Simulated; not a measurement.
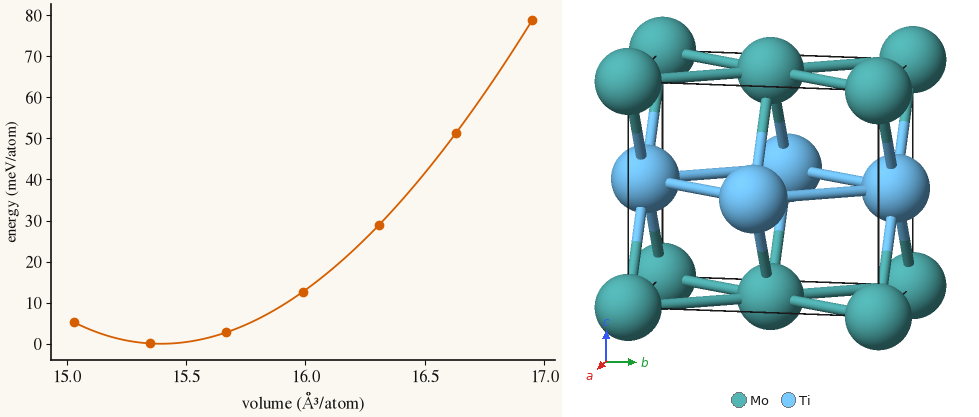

Plotted: energy against volume for TiMo, space group Cmmm (No. 65). The conventional cell is drawn beside the plot.

Structure:
```
Mo Ti
1.0
     1.59357   -2.36042    0.00000
     1.59357    2.36042    0.00000
     0.00000    0.00000    4.25072
Mo Ti
1 1
Direct
  0.00000 0.00000 0.00000
  0.50000 0.50000 0.50000
```

Calculation: plane-wave DFT, no spin polarisation; energies at scaled volumes of the given cell, shape and fractions fixed, counted from the fit's minimum, third-order Birch-Murnaghan fit. Level: PBEsol.

- k mesh: 10×10×6
- occupations: Fermi–Dirac
- smearing width: 0.05 eV
- potentials: built-in PAW
- wave cutoff: 420 eV
- density cutoff: 1680 eV

From this curve and the settings, what does the calculation give for the pressure at the same points?

The pressure falls from 4.73 GPa at volume 15.03 Å³/atom to −15.04 GPa at 16.95 Å³/atom, and changes sign near 15.40 Å³/atom.

```json
{"volume (Å³/atom)": "15.03", "pressure (GPa)": "4.73"}
{"volume (Å³/atom)": "15.35", "pressure (GPa)": "0.56"}
{"volume (Å³/atom)": "15.67", "pressure (GPa)": "-3.21"}
{"volume (Å³/atom)": "15.99", "pressure (GPa)": "-6.62"}
{"volume (Å³/atom)": "16.31", "pressure (GPa)": "-9.71"}
{"volume (Å³/atom)": "16.63", "pressure (GPa)": "-12.51"}
{"volume (Å³/atom)": "16.95", "pressure (GPa)": "-15.04"}
```

Caveats: the atomic fractions, and in a volume scan the shape, are frozen while scaling, which makes layered, chain and framework solids too stiff.

A run of the PBEsol equation of state behind this (2 atoms in its input) took 26 s of wall time on one thread of Intel Xeon at 2.3 GHz. The host was shared, and the program was a development build.
